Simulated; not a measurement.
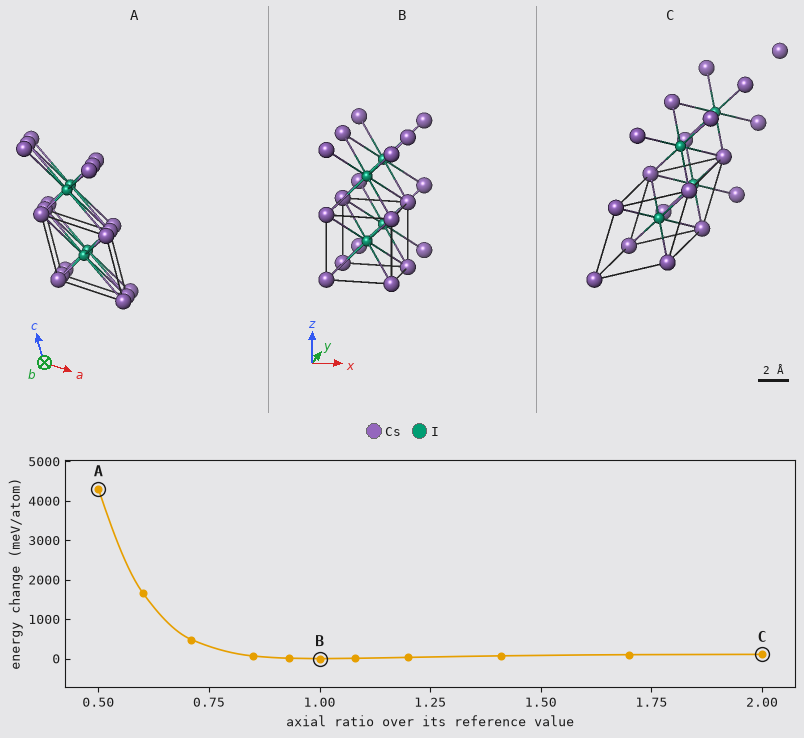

Crystalline CsI (Pm-3m): the ratio of the cell's length along [111] to its lengths across, counted as 1 for the reference, is changed at fixed volume (a trigonal path), with the atoms kept at their fractional coordinates. x, y and z are the Cartesian axes of the input. The lettered frames are marked on the plot. Style: ball-and-stick. Shown: the cell of the calculation, repeated 1 × 2 × 2 with one cell outlined, slightly off an axis.

Method: DFT r2SCAN, scalar-relativistic, plane waves, PAW. (plane-wave cutoff 500 eV; k-point mesh 6 × 6 × 6; occupations gaussian; smearing width 0.05 eV; no spin polarisation). Energies (free energies at the smearing named) are counted from the cell as listed in its source, which wasn't relaxed.

Describe the profile.

The lowest computed point lies at the relative ratio 1.00 (0 meV/atom). At the ends of the scan the energy is 4309 meV/atom (0.50) and 106 meV/atom (2.00). The distortion takes the space group from Pm-3m to R-3m, except for Fm-3m at 2.00. At the relative ratio 2.00 the cell of the drawing goes a 4.567 → 5.126 Å, b 4.567 → 5.126 Å, c 4.567 → 5.126 Å, α 90.0° → 60.0°, β 90.0° → 60.0°, γ 90.0° → 60.0°. The band gap on the mesh, 4.62 eV in the reference, closes at 0.50.

Timing: 10 of the runs behind this (r2SCAN single point; inputs of 2 atoms) took 5.2 to 10 s of wall time each (median 7.4 s), on one thread of Arm Neoverse V1 or Arm Neoverse V2. Launch command: `dft run input.yaml --threads 1 --pin off --max-ram 2560MiB --backend cpu --events-out ev --progress --plain --runs-dir out`. The hosts were shared, and the program was a development build.
